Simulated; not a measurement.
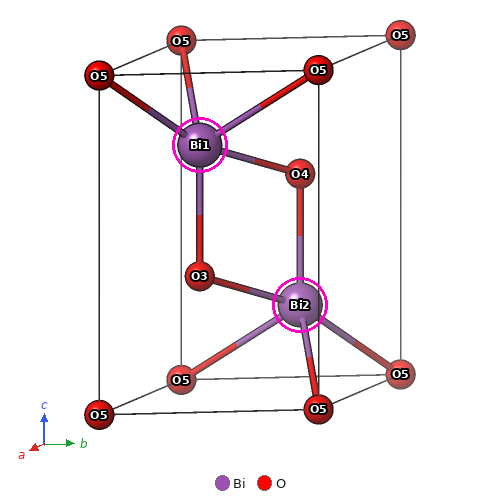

The system is Bi₂O₃ (P-3m1, No. 164; 5 atoms in the cell); the picture shows the reference structure. The energy is mapped over a free internal coordinate and the cell. The first coordinate is: shift of Bi1 along [0 0 1] of the conventional cell, Cartesian (0 0 1), its symmetry partners moved as symmetry demands (measured in the relaxed cell); the second: c/a of the conventional cell at fixed volume. Nothing is relaxed (all other coordinates fixed). The grid has 5 × 5 points. Points are written as (first, second). Energies are in meV/atom, from the lowest grid point. The calculation used an electronic-structure code, DFT PBE, scalar-relativistic, plane waves, PAW. Settings: cutoff 520 eV, k-mesh 9×9×6 in the order of the run's cell vectors, gaussian smearing 0.05 eV, no spin polarisation.

Its coordinates:

```
CELL_PARAMETERS angstrom
3.88648 0.00000 0.00000
-1.94324 3.36579 0.00000
0.00000 0.00000 6.03995
ATOMIC_POSITIONS crystal
Bi 0.66667 0.33333 0.75522
Bi 0.33333 0.66667 0.24478
O 0.66667 0.33333 0.36867
O 0.33333 0.66667 0.63133
O 0.00000 0.00000 0.00000
```

Range: shift of Bi1 along [0 0 1] of the conventional cell, Cartesian (0 0 1), its symmetry partners moved as symmetry demands (measured in the relaxed cell) from −0.28 to 0.28 Å; c/a of the conventional cell at fixed volume from 1.243 to 1.865.

### What landscape does the calculation give?

The lowest grid point is at (0.00 Å, 1.554). It is the only kind of minimum in the scanned range. The highest grid point, (−0.28 Å, 1.243), lies 982 meV/atom above the lowest. Round the minimum the valley is somewhat tilted: raising the first coordinate shifts the best value of the second coordinate downwards (coupling k₁₂/√(k₁₁k₂₂) about 0.2).

```tsv
second ↓, first →	−0.28	−0.14	0.00	0.14	0.28
1.865	450	182	75	112	284
1.710	347	98	21	84	265
1.554	353	79	0	67	248
1.399	523	161	32	70	232
1.243	982	422	173	133	239
```

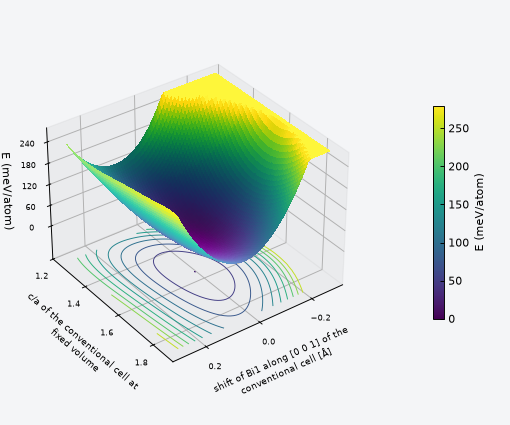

In the figure: a relief with its contours projected below, the highest walls cut off. Between grid points the surface is interpolated.

The whole map (25 points run) took 3.8 min on 1 thread of Arm Neoverse V2 (shared host).
